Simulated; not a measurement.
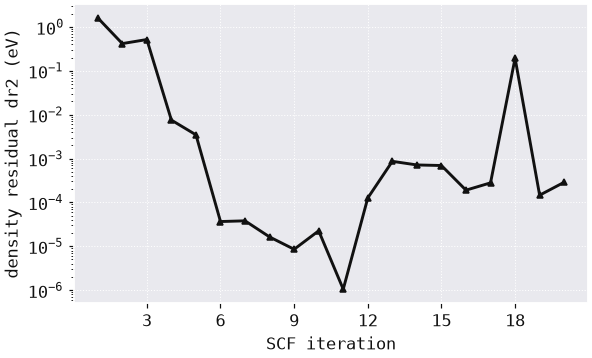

The plot shows the SCF iterations of a calculation: density residual dr2.

MnIr (2 atoms in the cell), run with an electronic-structure code.

```
crystal:
  lattice:
    - [2.6861201515, 0.0, 0.0]
    - [0.0, 2.6861201515, 0.0]
    - [0.0, 0.0, 3.7000477795]
  atoms:
    - { symbol: Mn, position: [0.5, 0.5, 0.5], spin: 3.1, spin_axis: [0, 0, 1] }
    - { symbol: Ir, position: [0.0, 0.0, 0.0] }
basis:
  ecutwfc: 420
kpoints:
  mp_grid: { grid: [16, 16, 12] }
hamiltonian:
  xc: pbe
  pseudopotentials: { kind: paw_fr }
scf:
  occupations: { method: gaussian, width: 0.2 }
output:
  forces: true
  eigenvalues: true
  stress: true
magnetization:
  noncollinear: true
  spin_orbit: true
```

Run as:
```bash
dft run input.yaml --threads 1 --pin off --max-ram 3072MiB --backend cpu --events-out ev --progress --plain --runs-dir out
```

How did this run end?

It was still iterating, at step 20, when the time limit ended it. The residual wanders between about 1.5 × 10⁻⁴ and 0.19 over the last 7 steps, with no lasting fall. The program keeps the magnetisation out of the quasi-Newton mixer until iteration 16 and then restarts the mixer with it.

Read the residual at the first and at the last step drawn.

It starts near 2 and ends near 3 × 10⁻⁴ eV.

The run behind this (2 atoms in its input) was stopped at its time limit after 4.8 min of wall time on one thread of Intel Xeon at 2.5 GHz (Skylake/Cascade Lake), with a peak memory of 0.85 GiB. The host was shared with other jobs. The program was a development build.
